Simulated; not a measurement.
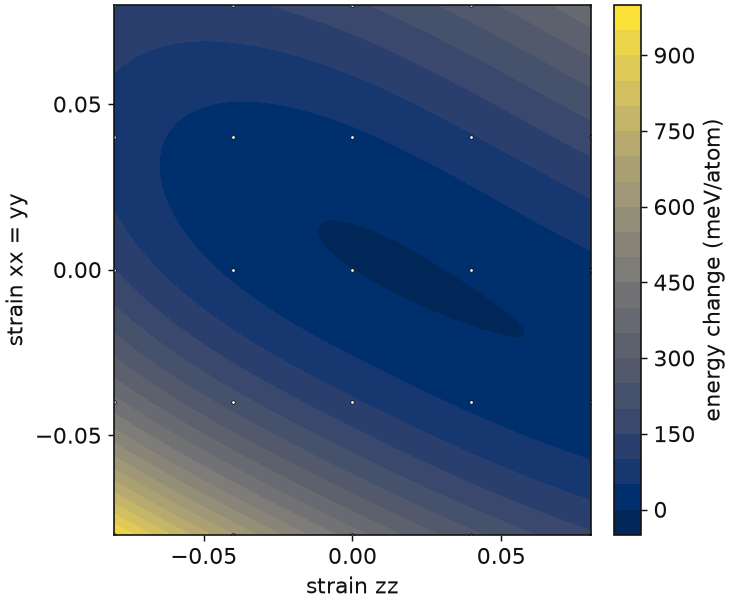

The picture above shows the map of the energy change over strain zz and strain xx = yy.

How it was computed, with an electronic-structure code: biaxial strain in the xy plane and strain along z of a crystal, fractional coordinates fixed, by plane-wave density functional theory with PAW datasets, free energies less that of the undisturbed cell, pressure positive in compression. Level: PBEsol, no spin polarisation.

For which of these solids was it computed?
A. Na₂S, Fm-3m (No. 225), 23.2 Å³/atom
B. Sb, Pm-3m (No. 221), 31.6 Å³/atom
C. GaIr, Pm-3m (No. 221), 13.6 Å³/atom

C, GaIr: energy change from 0 meV/atom to 956 meV/atom. The others give: Sb, energy change from −45 meV/atom to 408 meV/atom; Na₂S, energy change from 0 meV/atom to 145 meV/atom.

For GaIr, limits of the calculation: reference crystal is not relaxed.

For Na₂S, limits of the calculation: reference crystal is not relaxed.

For Sb, limits of the calculation: reference crystal is not relaxed.

Timing: 74 of the runs behind this (PBEsol single point) needed 1.1 to 15 s of wall time each (median 6.3 s), on one thread of Arm Neoverse V1 or Arm Neoverse V2. The hosts were shared with other jobs. The program was a development build.
